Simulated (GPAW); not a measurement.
# InAg3 (Pm-3m) in GPAW: notebook, part 2 of 2

GPAW 26.7.0.

## (3) Band structure, LDA

run.py reads:

```python
from ase import Atoms
from ase.dft.bandgap import bandgap
from ase.io import write
from ase.units import GPa
from gpaw import GPAW, PW

atoms = Atoms(['In', 'Ag', 'Ag', 'Ag'],
              cell=[[4.144, 0.0, 0.0],
                    [0.0, 4.144, 0.0],
                    [0.0, 0.0, 4.144]],
              scaled_positions=[[0.0, 0.0, 0.0],
                                [0.5, 0.5, 0.0],
                                [0.5, 0.0, 0.5],
                                [0.0, 0.5, 0.5]],
              pbc=True)

calc = GPAW(mode=PW(600),
            xc='LDA',
            kpts={'size': (5, 5, 5), 'gamma': True},
            occupations={'name': 'fermi-dirac', 'width': 0.05},
            nbands=53,
            convergence={'density': 1e-05, 'energy': 1e-05},
            maxiter=150,
            txt='gpaw.txt')
atoms.calc = calc
energy = atoms.get_potential_energy()
forces = atoms.get_forces()
stress = atoms.get_stress()
calc.write('gs.gpw')
write('result.traj', atoms)
print(f'Energy: {energy:.6f} eV')
print('Forces (eV/A):')
print(forces.round(4))
print('Stress (GPa):', (stress / GPa).round(3))
print('Fermi level:', round(calc.get_fermi_level(), 4), 'eV')
print(f'Gap: {bandgap(calc)[0]:.4f} eV, direct: {bandgap(calc, direct=True)[0]:.4f} eV')

path = atoms.cell.bandpath('GXMGRX,MR', npoints=100, eps=1e-4)
bs_calc = calc.fixed_density(kpts=path, symmetry='off', nbands=74,
                             convergence={'bands': 'CBM+6.0', 'eigenstates': 1e-6}, txt='bands.txt')
bs = bs_calc.band_structure()
bs.write('bs.json')
print(f'Gap on the path: {bandgap(bs_calc)[0]:.4f} eV')
```

Potentials or basis: the program's PAW data sets (release 1.2.1) made for this functional, pw.

Command:

```console
> OMP_NUM_THREADS=1 python run.py
```

gpaw.txt:

```text
__  _  _
 | _ |_)|_||  |
 |__||  | ||/\| - 26.7.0

Input parameters:
  mode=PW(ecut=600.0),
  convergence={'density': 1e-05, 'energy': 1e-05},
  kpts=MonkhorstPack(size=(5, 5, 5), gamma=True),
  maxiter=150,
  nbands=53,
  occupations=Occupations(name='fermi-dirac', width=0.05),
  xc=XC(name='LDA')

Diagonalizing LCAO Hamiltonian
Converting LCAO to pw mode
    .---------.
   /|         |
  / |         |
 *  |         |
 |Ag|         |
 |  .---------.
 | /  Ag     /
 |/    Ag   /
 In--------*

Atoms  # Å, Bohr magnetons
|   | symbol |        x |        y |        z |    initial magnetic moments |
|---|--------|----------|----------|----------|-----------------------------|
| 0 |     In | 0.000000 | 0.000000 | 0.000000 | ( 0.0000,  0.0000,  0.0000) |
| 1 |     Ag | 2.072000 | 2.072000 | 0.000000 | ( 0.0000,  0.0000,  0.0000) |
| 2 |     Ag | 2.072000 | 0.000000 | 2.072000 | ( 0.0000,  0.0000,  0.0000) |
| 3 |     Ag | 0.000000 | 2.072000 | 2.072000 | ( 0.0000,  0.0000,  0.0000) |

Unit cell  # Å
| periodic |        x |        y |        z |  lengths |    angles |
|----------|----------|----------|----------|----------|-----------|
|      yes | 4.144000 | 0.000000 | 0.000000 | 4.144000 | 90.000000 |
|      yes | 0.000000 | 4.144000 | 0.000000 | 4.144000 | 90.000000 |
|      yes | 0.000000 | 0.000000 | 4.144000 | 4.144000 | 90.000000 |

Number of symmetries: 48
Symmetry operations  # r_c * U_cc + t_c -> r_c
|    | kind |            matrix            |
|----|------|------------------------------|
|  0 |  E   |  1, 0, 0,  0, 1, 0,  0, 0, 1 |
|  1 |  σ   |  1, 0, 0,  0, 1, 0,  0, 0,-1 |
|  2 |  σ   |  1, 0, 0,  0, 0, 1,  0, 1, 0 |
|  3 |  C4  |  1, 0, 0,  0, 0, 1,  0,-1, 0 |
|  4 |  C4  |  1, 0, 0,  0, 0,-1,  0, 1, 0 |
|  5 |  σ   |  1, 0, 0,  0, 0,-1,  0,-1, 0 |
|  6 |  σ   |  1, 0, 0,  0,-1, 0,  0, 0, 1 |
|  7 |  C2  |  1, 0, 0,  0,-1, 0,  0, 0,-1 |
|  8 |  σ   |  0, 1, 0,  1, 0, 0,  0, 0, 1 |
|  9 |  C2  |  0, 1, 0,  1, 0, 0,  0, 0,-1 |
| 10 |  C3  |  0, 1, 0,  0, 0, 1,  1, 0, 0 |
| 11 |  S6  |  0, 1, 0,  0, 0, 1, -1, 0, 0 |
| 12 |  S6  |  0, 1, 0,  0, 0,-1,  1, 0, 0 |
| 13 |  C3  |  0, 1, 0,  0, 0,-1, -1, 0, 0 |
| 14 |  C4  |  0, 1, 0, -1, 0, 0,  0, 0, 1 |
| 15 |  S4  |  0, 1, 0, -1, 0, 0,  0, 0,-1 |
| 16 |  C3  |  0, 0, 1,  1, 0, 0,  0, 1, 0 |
| 17 |  S6  |  0, 0, 1,  1, 0, 0,  0,-1, 0 |
| 18 |  σ   |  0, 0, 1,  0, 1, 0,  1, 0, 0 |
| 19 |  C4  |  0, 0, 1,  0, 1, 0, -1, 0, 0 |
| 20 |  C2  |  0, 0, 1,  0,-1, 0,  1, 0, 0 |
| 21 |  S4  |  0, 0, 1,  0,-1, 0, -1, 0, 0 |
| 22 |  S6  |  0, 0, 1, -1, 0, 0,  0, 1, 0 |
| 23 |  C3  |  0, 0, 1, -1, 0, 0,  0,-1, 0 |
| 24 |  S6  |  0, 0,-1,  1, 0, 0,  0, 1, 0 |
| 25 |  C3  |  0, 0,-1,  1, 0, 0,  0,-1, 0 |
| 26 |  C4  |  0, 0,-1,  0, 1, 0,  1, 0, 0 |
| 27 |  σ   |  0, 0,-1,  0, 1, 0, -1, 0, 0 |
| 28 |  S4  |  0, 0,-1,  0,-1, 0,  1, 0, 0 |
| 29 |  C2  |  0, 0,-1,  0,-1, 0, -1, 0, 0 |
| 30 |  C3  |  0, 0,-1, -1, 0, 0,  0, 1, 0 |
| 31 |  S6  |  0, 0,-1, -1, 0, 0,  0,-1, 0 |
| 32 |  C4  |  0,-1, 0,  1, 0, 0,  0, 0, 1 |
| 33 |  S4  |  0,-1, 0,  1, 0, 0,  0, 0,-1 |
| 34 |  S6  |  0,-1, 0,  0, 0, 1,  1, 0, 0 |
| 35 |  C3  |  0,-1, 0,  0, 0, 1, -1, 0, 0 |
| 36 |  C3  |  0,-1, 0,  0, 0,-1,  1, 0, 0 |
| 37 |  S6  |  0,-1, 0,  0, 0,-1, -1, 0, 0 |
| 38 |  σ   |  0,-1, 0, -1, 0, 0,  0, 0, 1 |
| 39 |  C2  |  0,-1, 0, -1, 0, 0,  0, 0,-1 |
| 40 |  σ   | -1, 0, 0,  0, 1, 0,  0, 0, 1 |
| 41 |  C2  | -1, 0, 0,  0, 1, 0,  0, 0,-1 |
| 42 |  C2  | -1, 0, 0,  0, 0, 1,  0, 1, 0 |
| 43 |  S4  | -1, 0, 0,  0, 0, 1,  0,-1, 0 |
| 44 |  S4  | -1, 0, 0,  0, 0,-1,  0, 1, 0 |
| 45 |  C2  | -1, 0, 0,  0, 0,-1,  0,-1, 0 |
| 46 |  C2  | -1, 0, 0,  0,-1, 0,  0, 0, 1 |
| 47 |  i   | -1, 0, 0,  0,-1, 0,  0, 0,-1 |

BZ-sampling:
  Number of BZ points: 125
  Number of IBZ points: 10

  Monkhorst-Pack size: [5, 5, 5]
  Monkhorst-Pack shift: [0, 0, 0]

K-points  # in reciprocal-cell coordinates
|   |                                coordinates |     weight |
|---|--------------------------------------------|------------|
| 0 | (  0.00000000,   0.00000000,   0.00000000) | 0.00800000 |
| 1 | (  0.20000000,   0.00000000,   0.00000000) | 0.04800000 |
| 2 | (  0.20000000,   0.20000000,   0.00000000) | 0.09600000 |
| 3 | (  0.20000000,   0.20000000,   0.20000000) | 0.06400000 |
| 4 | (  0.40000000,   0.00000000,   0.00000000) | 0.04800000 |
| 5 | (  0.40000000,   0.20000000,   0.00000000) | 0.19200000 |
| 6 | (  0.40000000,   0.20000000,   0.20000000) | 0.19200000 |
| 7 | (  0.40000000,   0.40000000,   0.00000000) | 0.09600000 |
| 8 | (  0.40000000,   0.40000000,   0.20000000) | 0.19200000 |
| 9 | (  0.40000000,   0.40000000,   0.40000000) | 0.06400000 |

Plane wave coefficients: 2393
Cutoff: 600.0 eV

Spin-components: 1 (collinear spins)
Bands:           53
Projectors:      24
Spin-degeneracy: 2
Datatype:        complex128

Parallelization:
  kpt:    1
  domain: 1
  band:   1

Density:
  Valence electrons: 64.0
  Components: 1
  Grid points: [24 24 24]
  Charge: 0.0  # |e|

Potential:
  Grid points: [24 24 24]

species:
  In:
    name:    Indium
    Z:       49.0
    valence: 13
    core:    36
    charge:  0.0  # [|e|]
    compensation charges:
      type: gauss
      rc: 0.36  # [Å]
      lmax: 2
    cutoffs:
      filter: 2.09  # [Å]
      core: 2.48  # [Å]
    projectors
    | kind |    occ | energy [eV] | rcut [Å] |
    |------|--------|-------------|----------|
    |   5s |  2.000 |      -8.474 |    1.185 |
    |   5p |  1.000 |      -2.700 |    1.244 |
    |   4d | 10.000 |     -18.723 |    1.148 |
    |    s |        |      18.738 |    1.185 |
    |    p |        |      24.512 |    1.244 |
    |    d |        |       8.489 |    1.148 |

    Using partial waves for In as LCAO basis

  Ag:
    name:    Silver
    Z:       47.0
    valence: 17
    core:    30
    charge:  0.0  # [|e|]
    compensation charges:
      type: gauss
      rc: 0.40  # [Å]
      lmax: 2
    cutoffs:
      filter: 2.35  # [Å]
      core: 2.19  # [Å]
    projectors
    | kind |    occ | energy [eV] | rcut [Å] |
    |------|--------|-------------|----------|
    |   5s |  1.000 |      -4.708 |    1.286 |
    |   4p |  6.000 |     -58.678 |    1.328 |
    |   5p |  0.000 |      -0.844 |    1.328 |
    |   4d | 10.000 |      -7.664 |    1.180 |
    |    s |        |      22.503 |    1.286 |
    |    d |        |      19.547 |    1.180 |

    Using partial waves for Ag as LCAO basis

Reference energy: -593227.887182  # eV

eigensolver:
  PPCG
  Converge bands: occupied
  niter=2

density mixing:
  MSR1-Mixer
  Pratt-step length: 0.05
  Maximum mixing coefficient: 0.75
  Old densities: 10
  SVD Regularization: 0.005
  Good broyden scale: 1.0
  Trust region scale: 1.0
  Backstep threshold: 4.0
  History deletion threshold: 6.0
  Fourier metric: weight=20.0, sigma=0.015

occupation numbers:
  Fermi-Dirac:
    width: 0.0500  # eV

poisson solver:
  ecut: 4800.0  # eV

xc functional:
  name: None

convergence criteria:
[... 6 lines left out ...]
|iter     | |      energy | eigst |  dens |
|---------|-|-------------|-------|-------|
|iter:   1| |  -16.604544 | +0.12 |       |
|iter:   2| |  -16.423524 | -2.08 | -1.31 |
|iter:   3| |  -16.815865 | -1.66 | -1.32 |
|iter:   4| |  -15.509516 | -2.59 | -1.38 |
|iter:   5| |  -15.443194 | -3.40 | -2.03 |
|iter:   6| |  -15.442443 | -4.68 | -2.77 |
|iter:   7| |  -15.442454 | -6.08 | -3.71 |
|iter:   8| |  -15.442456c| -7.03 | -4.28 |
|iter:   9| |  -15.442457c| -7.70c| -4.75 |
|iter:  10| |  -15.442457c| -8.34c| -5.60c|

Converged in 10 steps
Energy contributions relative to reference atoms: (reference = -593227.887182)

Energy contributions:
  Kinetic:          -1.686227
  Coulomb:          -0.381855
  Zero:              0.545399
  External:          0.000000
  Xc:              -13.913586
  Entropy:          -0.012375
  Spinorbit:         0.000000
  ----------------------------
  Free energy:     -15.448644
  Extrapolated:    -15.442457

dipole moment: (-27.087404, -27.087404, -27.087404)  # |e|*Ang

Fermi level: 8.750
Eigenvalues  # (at kpt = [0.000, 0.000, 0.000])
| band index |      eig [eV] | occ [0-2] |
|------------|---------------|-----------|
|          0 |       -47.156 |     2.000 |
|        ... |               |           |
|         25 |         4.815 |     2.000 |
|         26 |         5.137 |     2.000 |
|         27 |         5.448 |     2.000 |
|         28 |         5.448 |     2.000 |
|         29 |         5.448 |     2.000 |
|         30 |         8.354 |     1.999 |
[... 8 lines left out ...]
|         39 |        17.946 |     0.000 |
|         40 |        17.946 |     0.000 |
|        ... |               |           |
|         52 |        31.380 |     0.000 |

No gap
No difference between direct/indirect transitions

Forces  # eV/Ang
|        x |        y |        z |
|----------|----------|----------|
| -0.00000 | -0.00000 | -0.00000 |  # In   0
| -0.00000 |  0.00000 |  0.00000 |  # Ag   1
| -0.00000 |  0.00000 |  0.00000 |  # Ag   2
|  0.00000 | -0.00000 | -0.00000 |  # Ag   3

Stress tensor  # eV/Ang^3
|        x |        y |        z |
|----------|----------|----------|
| 0.029977 | 0.000000 | 0.000000 |
| 0.000000 | 0.029977 | 0.000000 |
| 0.000000 | 0.000000 | 0.029977 |

# Writing to gs.gpw (mode='')
```

Wall time 2.7 min (1 thread of Arm Neoverse V2, shared host); peak memory 0.55 GiB.

Results:

| Property | Result |
| --- | --- |
| Free energy | -15.4486 eV |
| Pressure | -4.8 GPa |
| Band gap along the path | none (metal or under the smearing width) |

Levels at the corners of the path, in eV from the Fermi level:
```csv
point,band 29,band 30,band 31,band 32,band 33,band 34,band 35,band 36,band 37,band 38
Γ,-3.30,-3.30,-0.40,-0.40,-0.40,2.89,4.70,4.70,8.00,8.00
X,-4.34,-3.91,-3.30,3.15,3.15,3.19,4.24,4.24,5.62,5.69
M,-4.25,-3.21,-2.66,-1.76,-1.76,5.48,5.48,6.94,6.94,7.27
Γ,-3.30,-3.30,-0.40,-0.40,-0.40,2.89,4.70,4.70,8.00,8.00
R,-3.53,-2.47,-2.47,-2.47,-0.91,-0.52,1.87,1.87,1.87,13.49
X,-4.34,-3.91,-3.30,3.15,3.15,3.19,4.24,4.24,5.62,5.69
M,-4.25,-3.21,-2.66,-1.76,-1.76,5.48,5.48,6.94,6.94,7.27
R,-3.53,-2.47,-2.47,-2.47,-0.91,-0.52,1.87,1.87,1.87,13.49
```

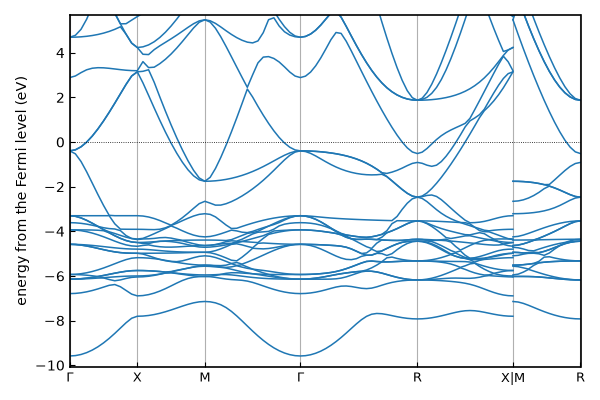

Bands along the path. Deeper bands lie below the picture.

Caveat: spin-orbit coupling is left out, which moves the levels of the heavy elements.

## (4) Equation of state, LDA

run.py reads:

```python
from ase import Atoms
from ase.eos import EquationOfState
from ase.io import Trajectory
from ase.units import GPa
from gpaw import GPAW, PW

atoms = Atoms(['In', 'Ag', 'Ag', 'Ag'],
              cell=[[4.144, 0.0, 0.0],
                    [0.0, 4.144, 0.0],
                    [0.0, 0.0, 4.144]],
              scaled_positions=[[0.0, 0.0, 0.0],
                                [0.5, 0.5, 0.0],
                                [0.5, 0.0, 0.5],
                                [0.0, 0.5, 0.5]],
              pbc=True)

traj = Trajectory('eos.traj', 'w')
volumes, energies = [], []
for x in [0.94, 0.96, 0.98, 1.0, 1.02, 1.04, 1.06]:
    a = atoms.copy()
    a.set_cell(atoms.cell * x**(1 / 3), scale_atoms=True)
    calc = GPAW(mode=PW(600),
                xc='LDA',
                kpts={'size': (5, 5, 5), 'gamma': True},
                occupations={'name': 'fermi-dirac', 'width': 0.05},
                nbands=53,
                convergence={'density': 1e-05, 'energy': 1e-05},
                maxiter=150,
                txt=f'eos-{x:.2f}.txt')
    a.calc = calc
    energies.append(a.get_potential_energy(force_consistent=True))
    volumes.append(a.get_volume())
    p = -a.get_stress()[:3].mean() / GPa
    calc.write(f'eos-{x:.2f}.gpw')
    traj.write(a)
    print(f'{x:.2f} {volumes[-1]:10.4f} A^3 {energies[-1]:14.6f} eV {p:9.3f} GPa', flush=True)

v0, e0, B = EquationOfState(volumes, energies, eos='birchmurnaghan').fit()
print(f'V0 = {v0:.4f} A^3, E0 = {e0:.6f} eV, B0 = {B / GPa:.2f} GPa')
```

Command:

```console
> OMP_NUM_THREADS=1 python run.py
```

Wall time 2.3 min (1 thread of Arm Neoverse V2, shared host); peak memory 0.33 GiB.

Results (log left out):

```yaml
Equilibrium_volume: 17.03 Å³/atom
Bulk_modulus: 123 GPa
Pressure_derivative_of_the_bulk_modulus: 5.7
```

Energy against volume, from the lowest point:
| volume (Å³/atom) | energy (meV/atom) |
| --- | --- |
| 16.723 | 2.14 |
| 17.079 | 0.00 |
| 17.435 | 3.48 |
| 17.791 | 11.83 |
| 18.147 | 24.43 |
| 18.503 | 40.68 |
| 18.858 | 60.09 |

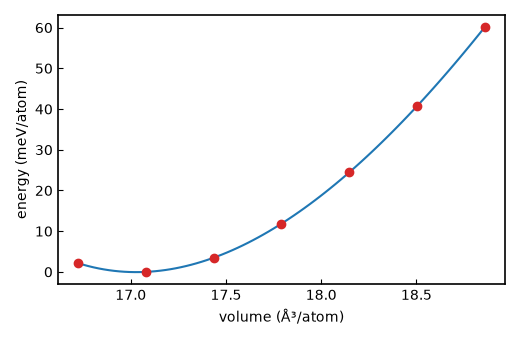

Energy against volume with the fitted curve.

LDA usually gives volumes a few per cent too small. Zero-point motion and thermal expansion aren't in these numbers.

## (5) The reference run

An earlier run on the cell as given: functional PBEsol; potentials or basis PAW data sets generated in the run's folder for this functional; cutoff 600 eV; basis pw; k mesh 7 × 7 × 7; occupations fermi-dirac, width 0.05 eV; no spin polarisation.

- Pressure: -0.6 GPa
- Band gap on the k mesh: none (metal or under the smearing width)

## (6) Overview

```tsv
task	level	potentials or basis	k mesh	band path	band points	pressure (GPa)
band structure	PBEsol	PAW data sets generated in the run's folder for this functional, pw	5 × 5 × 5	GXMGRX,MR	100	-0.7
band structure	LDA	the program's PAW data sets (release 1.2.1) made for this functional, pw	5 × 5 × 5	GXMGRX,MR	100	-4.8
equation of state	LDA	the program's PAW data sets (release 1.2.1) made for this functional, pw	5 × 5 × 5	-	-	-
single point	PBEsol	PAW data sets generated in the run's folder for this functional, pw	7 × 7 × 7	-	-	-0.6
```

Alike in all rows: no spin polarisation; cell as given; cutoff (eV) 600; smearing fermi-dirac 0.05 eV.

Caveats: spin-orbit coupling is left out, which moves the levels of the heavy elements (some runs).

Absolute energies hang on the potentials; compare differences alone.
